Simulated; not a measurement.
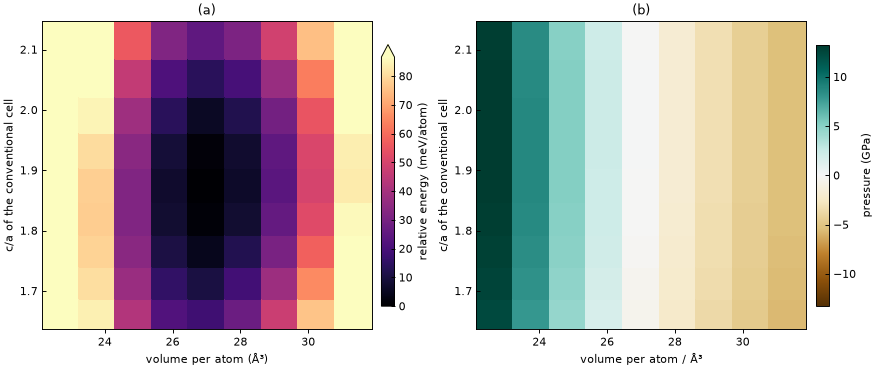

CdGa2Se4 (I-4, No. 82; 7 atoms in the cell). 
- The energy is mapped over volume and the cell's shape.
- The first coordinate is: volume per atom; the second: c/a of the conventional cell.
- Nothing is relaxed (fractional coordinates fixed).
- Grid: 9 × 9 points.
- Points are written as (first, second).
- Energies: meV/atom, counted from the lowest grid point.
- The cutoff or the k-mesh is coarse on purpose, so the values aren't converged.
- Level of theory: DFT PBE, scalar-relativistic, plane waves, PAW. Settings: cutoff 420 eV, k-mesh 4×4×4, gaussian smearing 0.05 eV, no spin polarisation.

Panel (a) is the energy and panel (b) the computed pressure on the same grid.

In the figure: one coloured cell a grid point, one colour for all values above the top of the scale.

How does the pressure vary over the map, and what is it at the lowest grid point?

Answer. It runs from −5.6 GPa at (31.33 Å³, 1.662) to 13.3 GPa at (22.68 Å³, 1.932). At the lowest grid point, (27.01 Å³, 1.875), it is 0.0 GPa. The pressure is minus the slope of the energy with volume, so it vanishes at the true minimum, which need not be a grid point.

Run time: the run behind this (7 atoms in its input) took 8 min on 2 threads of Intel Xeon Platinum 8488C (Sapphire Rapids). Launch command: `dft run input.yaml --threads 2 --pin off --max-ram 4096MiB --backend cpu --events-out ev --progress --plain --runs-dir out`. The host was shared with other jobs. The program was a development build.
